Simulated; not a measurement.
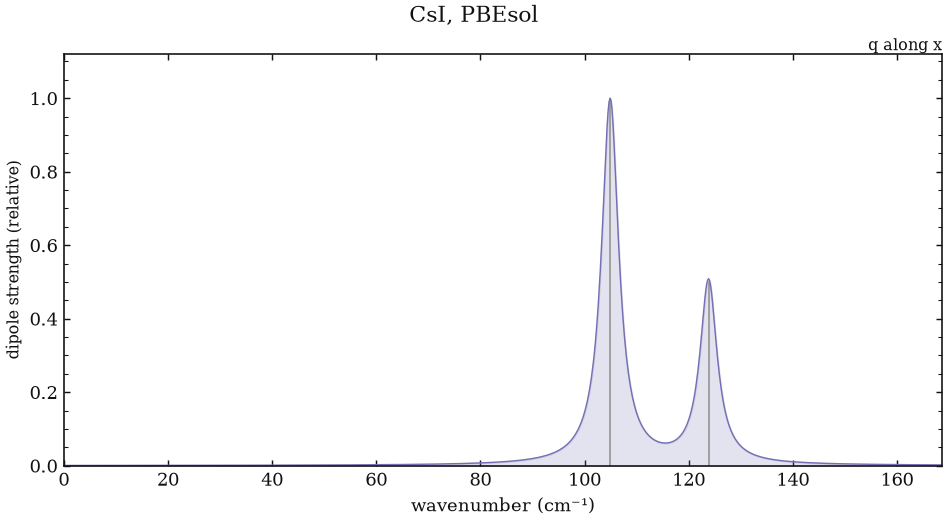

How it was computed, with an electronic-structure code: optical phonons of an insulator on the approach to the zone centre along x, y and z with the field of polar modes, imaginary frequencies are negative; plane waves with PAW datasets. Level: PBEsol, no spin polarisation.

```
    setting   value
wave cutoff  420 eV
     k mesh   6×6×6
occupations   fixed
   pressure   6 GPa
```

Starting cell:
```xyz
2
Lattice="4.1524 0.0000 0.0000 0.0000 4.1524 0.0000 0.0000 0.0000 4.1524" Properties=species:S:1:pos:R:3 pbc="T T T"
Cs    0.0000    0.0000    0.0000
I     2.0762    2.0762    2.0762
```

**Figure.** Polar optical modes, transverse and longitudinal, approaching the zone centre along x for CsI, space group Pm-3m (No. 221). Lines are broadened by Lorentzians of 4 cm⁻¹ full width; the spectrum is scaled to its strongest line.

The transverse (TO, twofold) lines lie at 104.9 and the longitudinal (LO) ones at 123.8 cm⁻¹, the same along x, y and z by the cubic symmetry.

Caveats: response not fully shown to be converged on the k mesh.

Timing: the PBEsol phonon run behind this took 41 s on one thread of Intel Xeon Platinum 8259CL (Skylake/Cascade Lake), with a peak memory of 0.59 GiB. Command: `dft run input.yaml --threads 1 --pin off --max-ram 1228MiB --backend cpu --events-out ev --progress --plain --runs-dir out`. The host was shared, so the time is rough. The program was a development build.
